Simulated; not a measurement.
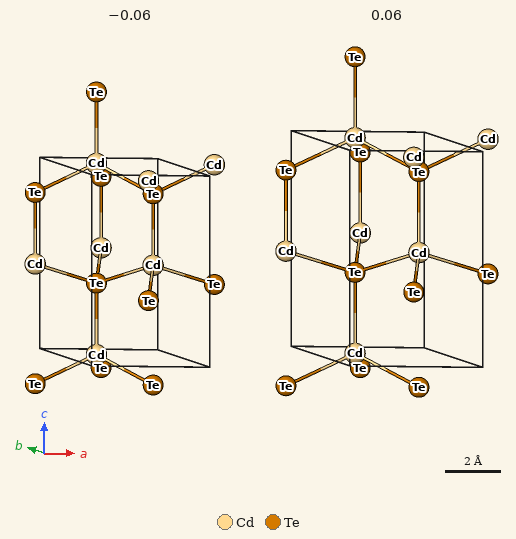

Crystalline CdTe (set up in P6_3mc), under equal strain along all axes (cell held, atoms relaxed), with energies (extrapolated to zero smearing) counted from the relaxed crystal, which is the row at zero. The picture shows the first and the last member. The picture is a ball-and-stick view of the cell of the calculation, seen slightly off an axis.

Computed with an electronic-structure code: DFT PBEsol, scalar-relativistic, plane waves, PAW. (plane-wave cutoff 420 eV; k-point mesh 6 × 6 × 4; occupations gaussian; smearing width 0.02 eV; no spin polarisation; atoms relaxed in a fixed cell; force threshold 0.008 eV/Å)

| strain | energy (meV/atom) | a (Å) | c (Å) | band gap (eV) |
| --- | --- | --- | --- | --- |
| −0.06 | 177.89 | 4.309 | 7.068 | 1.27 |
| −0.04 | ? | ? | ? | ? |
| −0.02 | 16.53 | 4.493 | 7.369 | 0.87 |
| 0.0 | 0.00 | 4.584 | 7.519 | 0.68 |
| 0.02 | 15.09 | 4.676 | 7.670 | 0.51 |
| 0.04 | 55.28 | 4.768 | 7.820 | 0.34 |
| 0.06 | 115.21 | 4.859 | 7.970 | 0.19 |

**One row is withheld. What does the calculation give there?**

A parabola through three neighbouring rows (−0.06, −0.02, 0.0) gives, with Lagrange weights, (0.3333)(177.89) + (1.0000)(16.53) + (−0.3333)(0.00) = 75.82 meV/atom. The calculation gives 72.60 meV/atom (a = 4.401 Å, c = 7.218 Å). The estimate is 3.22 meV/atom too high. For the gap a parabola through the rows −0.06, −0.02, 0.0 gives 1.07 eV, and the calculation 1.07 eV (semilocal gaps, lower than measured ones as a rule). From the first member to the last: Cd–Te 2.641 → 2.992 Å.

The whole series:

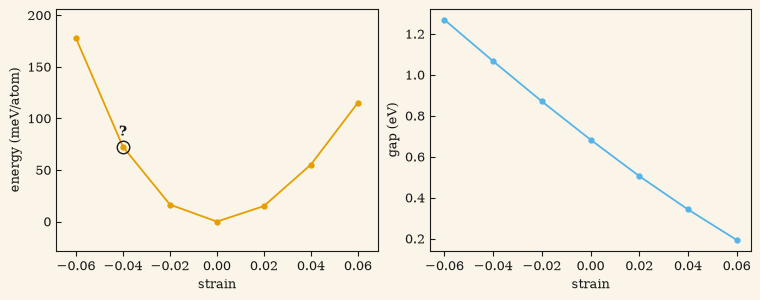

Wall times with 4 atoms in the input, where recorded: PBEsol relaxation (6 runs), 8.6 to 12 s each on one thread of Intel Xeon 6975P-C (Granite Rapids); PBEsol single point, 12 s on one thread of Arm Neoverse V1. Launch command: `dft run input.yaml --threads 1 --pin off --max-ram 2560MiB --backend cpu --events-out ev --progress --plain --runs-dir out`. The times give a sense of scale, and aren't a controlled comparison. The hosts were shared, and the program was a development build.
